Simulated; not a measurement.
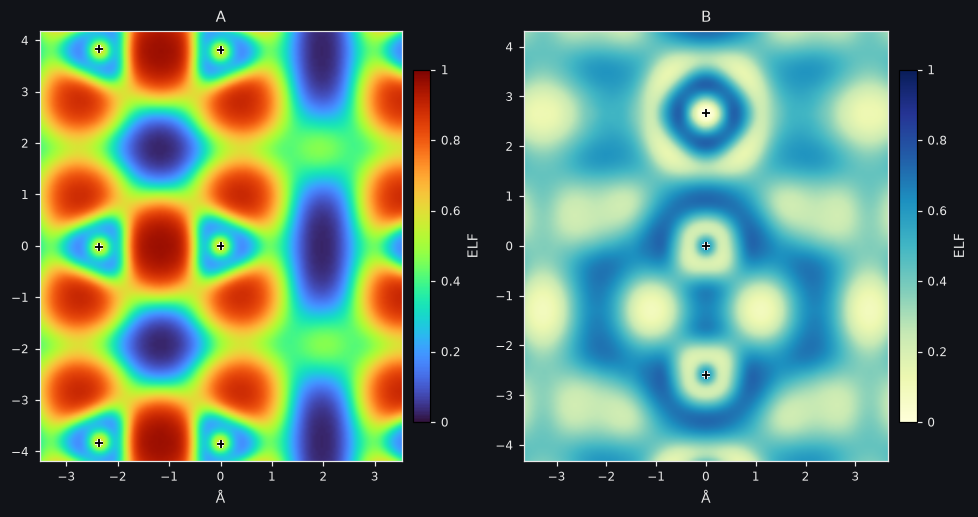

The ELF of 2 systems, each on a plane through atoms (crosses mark nuclei in the plane).

Computed with DFT r2SCAN, scalar-relativistic, plane waves, PAW.

System 1: Si, the (101) plane of the conventional cell. Space group Pnna; a cell that goes back to a database of computed crystals (as listed there, or changed since), not necessarily the ambient phase; not relaxed (largest force 0.6 eV/Å).

```xyz
8
Lattice="0.0000 6.6371 0.0000 0.0000 0.0000 -6.3418 -3.8319 0.0000 0.0000" Properties=species:S:1:pos:R:3 pbc="T T T"
Si   -0.9330    3.8716   -5.9417
Si   -2.8989    0.5531   -5.9417
Si   -2.8489    2.7655   -2.7708
Si   -0.9830    6.0840   -2.7708
Si   -0.9830    3.8716   -3.5710
Si   -2.8489    0.5531   -3.5710
Si   -2.8989    2.7655   -0.4001
Si   -0.9330    6.0840   -0.4001
```

System 2: Si2W, the (110) plane of the conventional cell. Space group P6₂22; a cell that goes back to a database of computed crystals (as listed there, or changed since), not necessarily the ambient phase.

```
Si W
1.0
     4.57969    0.00000    0.00000
    -2.28984    3.96613    0.00000
     0.00000    0.00000    6.60915
Si W
6 3
Cartesian
  2.2898 2.6685 3.3046
  -1.1660 3.3173 5.5076
  1.1660 3.3173 1.1015
  0.0000 1.2977 3.3046
  3.4558 0.6489 5.5076
  1.1238 0.6489 1.1015
  -1.1449 1.9831 1.1015
  1.1449 1.9831 5.5076
  2.2898 0.0000 3.3046
```

**Which map belongs to which system?**

Panel A is system 1, Si: the plane holds Si. Si–Si (2.37 Å): the ELF peaks at about 0.95 between the atoms; a shared electron pair. Panel B is system 2, Si2W: the plane holds Si and W.

Wall time of the runs: r2SCAN single point (8 atoms), 8.3 s; r2SCAN cell relaxation (9 atoms), 95 s. They ran on 2 threads of Intel Xeon 6975P-C (Granite Rapids). Launch command: `dft run input.yaml --threads 2 --pin off --max-ram 5120MiB --backend cpu --events-out ev --progress --plain --runs-dir out`. The times give a sense of scale, and aren't a controlled comparison. The hosts were shared, so the times are rough. The program was a development build.
